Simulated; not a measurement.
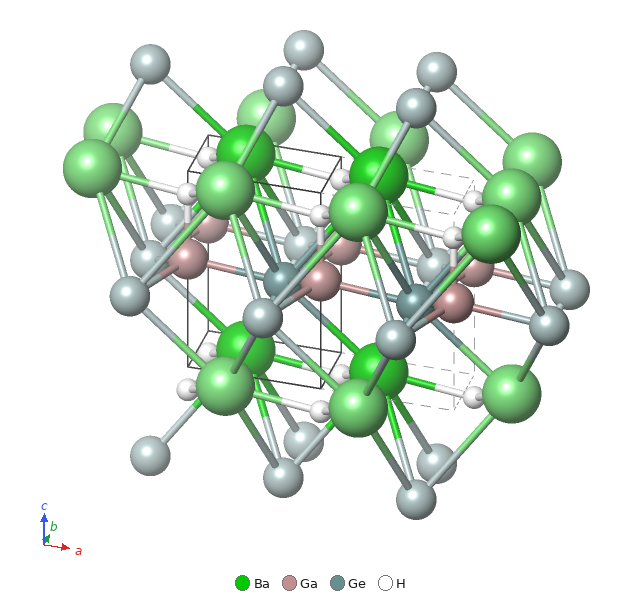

The figure gives a ball-and-stick picture of the atoms, viewed from a general direction. The picture spans 2×1×1 cells, one conventional unit cell being drawn with solid lines. Neighbours across the faces are drawn wherever a bond reaches them, in fainter colours. Cell: a = 4.376 Å, b = 4.376 Å, c = 5.269 Å, α = 90.00°, β = 90.00°, γ = 120.00°.

State composition, symmetry and coordination.

- Its composition is BaGaGeH.
- Space group P3m1 (No. 156), lattice primitive hexagonal.
- Cell content 1 Ba, 1 Ga, 1 Ge, 1 H; Z = 1.
- The neighbours of Ga are three Ge and one H in a distorted tetrahedral arrangement (about 2.6 Å to Ge, 1.8 Å to H). The Ge atoms are each bonded to six Ba and three Ga (about 3.5 to 3.9 Å to Ba, 2.6 Å to Ga). H is linked to three Ba and one Ga in a distorted tetrahedral arrangement (about 2.6 Å to Ba, 1.8 Å to Ga).
- With all bonds counted the structure is a three-dimensional framework. Leaving out the bonds to Ba, what remains is GaGeH layers parallel to (001).

The structure comes from a structure as deposited in the Crystallography Open Database. Earlier steps of the study may have refined or changed the cell and positions. It was run through an electronic-structure code as a DFT input.

The run behind this (4 atoms in its input) took 49 s (wall time) on one thread (processor not recorded). The program was a development build.
